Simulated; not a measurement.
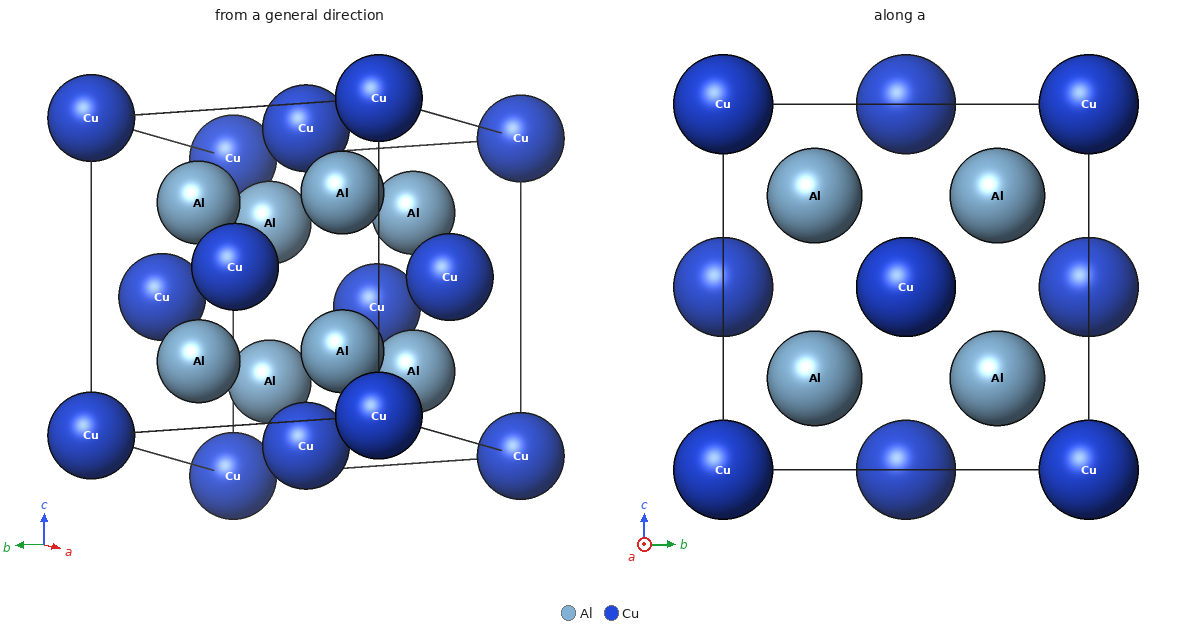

Spheres-only drawing of the structure, looking from a general direction and along the a axis. The wireframe shows the conventional unit cell.

The lattice constants are a = 5.43 Å, b = 5.43 Å, c = 5.43 Å, α = 90.00°, β = 90.00°, γ = 90.00°.

What is the formula unit?

Al2Cu. The cell holds 8 Al, 4 Cu, counting shared atoms by their share.

Which Bravais lattice does it have?

Face-centred cubic.

What space-group symmetry does the structure have?

Fm-3m (No. 225), with Al on 8c and Cu on 4a.

Give the prototype.

Fluorite (CaF₂ type).

Provenance: a structure listed in the Materials Project. It was relaxed with the program, DFT r2SCAN, scalar-relativistic, plane waves, PAW under a constraint or pressure on the cell, so some stress remains.

At this level of theory the run's own cell isn't at rest (compressed, at 25 GPa), so its distances can differ from those at equilibrium, the more so the softer the solid.

Run time: the run behind this (3 atoms in its input) took 22 s of wall time on one thread of Intel Xeon 6975P-C (Granite Rapids), with a peak memory of 0.59 GiB. The host was shared, and the program was a development build.
